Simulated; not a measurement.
## A series of single points on ZrS

System: ZrS (I4/mmm, 2 atoms in the cell).
Method: DFT PBEsol, scalar-relativistic, plane waves, PAW, no spin polarisation.

The 5 runs differ only in the geometry, by a strain of the cell at fixed fractional positions. Against run 3, the strain is εxx = η and εyy = η. The structure derives from an entry of the Crystallography Open Database.

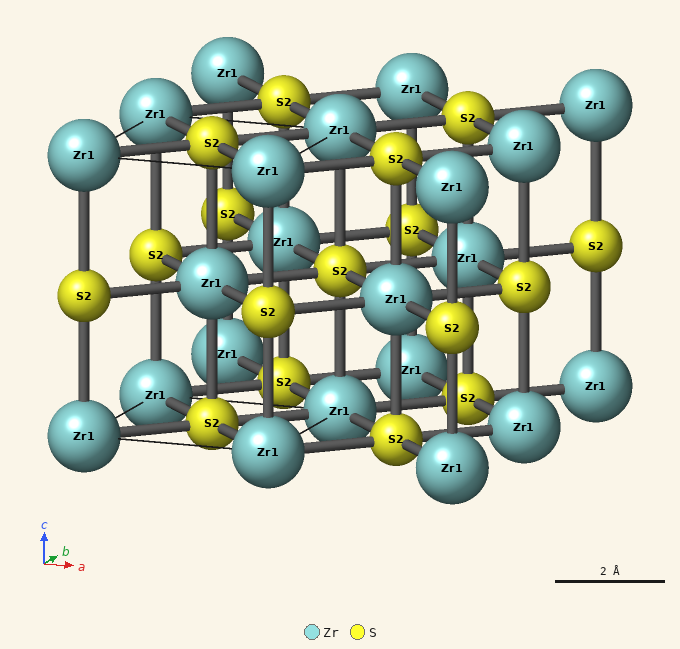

Figure 1. The structure of run 3 (ball-and-stick view of the cell 2 times as large as that of the calculation, set on its symmetry axes, repeated 2 × 2 × 1, seen slightly off an axis; atoms are numbered from 1 in the order of the input).

## Input of run 3
```yaml
crystal:
  lattice:
    - [0.0, 2.58307535, 2.6605676105]
    - [2.58307535, 0.0, 2.6605676105]
    - [2.58307535, 2.58307535, 0.0]
  atoms:
    - { symbol: Zr, position: [0.0, 0.0, 0.0] }
    - { symbol: S, position: [0.5, 0.5, 0.5] }
basis:
  ecutwfc: 420
kpoints:
  mp_grid: { grid: [20, 20, 20] }
hamiltonian:
  xc: pbesol
scf:
  occupations: { method: gaussian, width: 0.15 }
output:
  forces: true
  stress: true
  eigenvalues: true
```

Command:
```bash
dft run input.yaml --threads 2 --pin off --max-ram 5120MiB --backend cpu --events-out ev --progress --plain --runs-dir out
```

Lattice vectors (Å) and fractional positions of run 3:
```
   0.000000    2.583075    2.660568
   2.583075    0.000000    2.660568
   2.583075    2.583075    0.000000
Zr  0.000000  0.000000  0.000000
S   0.500000  0.500000  0.500000
```

Run 4 differs from it as follows:
```diff
-    - [0.0, 2.58307535, 2.6605676105]
-    - [2.58307535, 0.0, 2.6605676105]
-    - [2.58307535, 2.58307535, 0.0]
+    - [0.0, 2.6218214802, 2.6605676105]
+    - [2.6218214802, 0.0, 2.6605676105]
+    - [2.6218214802, 2.6218214802, 0.0]
```

## Results, with one run withheld

```tsv
run	strain parameter η (%)	free energy per atom, from the lowest run given (meV)	pressure (GPa)
1	−3.0000	34.07	6.49
2	−1.5000	5.57	0.87
3	0.0000	0.00	−3.80
4	1.5000	?	?
5	3.0000	43.55	−10.78
```

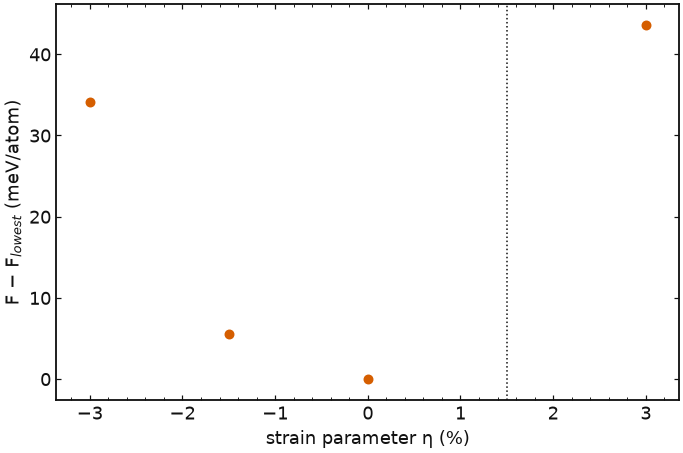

Figure 2. Free energy per atom of the runs given; the dotted line marks run 4.

Fit the runs given and predict run 4.

A quadratic polynomial in the coordinate, fitted to the 4 runs given, misses them by at most 1.03 meV per atom. With x = η + 0.3750, it reads F = −0.77722 − 1.6221 x + 4.3834 x² (meV per atom). At run 4 it gives 11.59 meV per atom, and the run itself gives 13.73. The fit has its minimum at η = −0.1900 %.

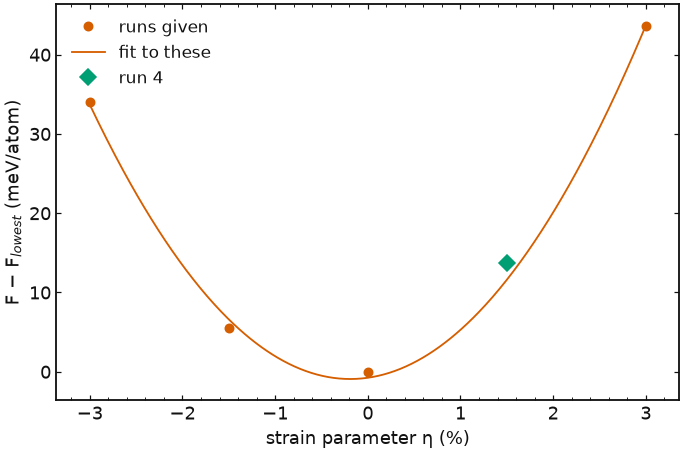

Figure 3. The fit and the withheld run.

## Output, shortened to warnings, some set-up lines, iterations and results (run 4)
```
Basis set: ecut = 420 eV, 725 PW (Γ), exchange–correlation on 50×50×50 points (8 copies of the dense FFT grid, shifted against one another)
Symmetry: 16 space group operations
k-points: 641 of 8000
Initial density: superposition of atomic densities (neutral atoms: chi_scale 0, normalization atom), corrected by the library's trained network
[...]
SCF iter   1: F=—  HF=-5016.558660 eV  |F-HF|=—  |Δ(HF+E_count)|=         —  Δρ=3.92e-3  dr2=6.77e-3  ethr=1.77e-3  ⟨swp⟩=5.3  Hψ=103009  notcnv=0
SCF iter   2: F=—  HF=-5016.555637 eV  |F-HF|=—  |Δ(HF+E_count)|=   3.02e-3  Δρ=2.61e-3  dr2=3.01e-3  ethr=3.76e-5  ⟨swp⟩=1.4  Hψ=16691  notcnv=0
SCF iter   3: F=—  HF=-5016.554802 eV  |F-HF|=—  |Δ(HF+E_count)|=   8.35e-4  Δρ=6.70e-4  dr2=1.21e-4  ethr=1.67e-5  ⟨swp⟩=2.5  Hψ=13963  notcnv=0
SCF iter   4: F=—  HF=-5016.554767 eV  |F-HF|=—  |Δ(HF+E_count)|=   3.49e-5  Δρ=1.95e-4  dr2=9.37e-6  ethr=6.72e-7  ⟨swp⟩=2.8  Hψ=14829  notcnv=0
SCF iter   5: F=—  HF=-5016.554786 eV  |F-HF|=—  |Δ(HF+E_count)|=   1.88e-5  Δρ=3.43e-5  dr2=4.79e-7  ethr=5.21e-8  ⟨swp⟩=2.0  Hψ=14674  notcnv=0
SCF iter   6: F=-5016.554786 eV  HF=-5016.554786 eV  |F-HF|=2.35e-8  |Δ(HF+E_count)|=   2.33e-8  Δρ=9.32e-6  dr2=4.00e-8  ethr=5.56e-10  ⟨swp⟩=7.1  Hψ=45232  notcnv=0
SCF 1 converged in 6 iterations: F = -5016.554786 eV  dr2 = 4.00e-8
SCF converged after 6 iterations
Free energy (F): -5016.554786 eV
Harris-Foulkes:  -5016.554786 eV  (|F-HF|=2.35e-8)
Internal energy: -5016.539853 eV  (E = F + TS)
E sigma→0 (E₀):  -5016.547320 eV
Entropy (-TS):   -0.014933 eV (-7.466 meV/atom)
Fermi energy:    14.283392 eV
--- Per-component energies (eV) ---
  E_band       = -77.125360
  E_kinetic    = 443.029058
  E_local      = -706.397293  (includes V_loc(G=0)·N_el)
  E_nonlocal   = 109.515373
  E_hartree    = 221.661396
  E_xc         = -258.309912
  E_vxc        = -280.115827  (∫ρ·V_xc dr)
  E_paw        = -3484.314639  (= ΣΔE_a)
  E_vpaw       = -86.483983  (= ΣTr[D̂ρ^β])
  E_aug_tail   = 0.000026  (compensation charges beyond the density's cutoff)
  E_ewald      = -1341.951532
  E_core_change = 0.227670  (= ΣΔE_core)
  E_smearing   = -0.014933  (= −TS)
  E_closure    = -0.000000  (closes the sum)
  Σ components = -5016.554786   (vs F -5016.554786, Δ=0.00e0)
--- Forces (eV/Å), atoms counted from 1 ---
  atom   1  Zr    -0.00000000     0.00000000    -0.00000000
  atom   2  S      0.00000000     0.00000000    -0.00000000
  max |Σ_I F_I| component: 3.94e-30 eV/Å
--- Stress (GPa, compression-positive) ---
       -6.600986       0.000000       0.000000
        0.000000      -6.600986       0.000000
        0.000000      -0.000000      -9.722774
  P = ⅓ Tr σ = -7.6416 GPa (-76.416 kbar)
```

Cost: 5 timed runs behind this (PBEsol single point; inputs of 2 atoms) took 4.3 to 12 s of wall time each (median 10 s), on 2 threads of Intel Xeon at 2.7 GHz. The hosts were shared with other jobs. The program was a development build.
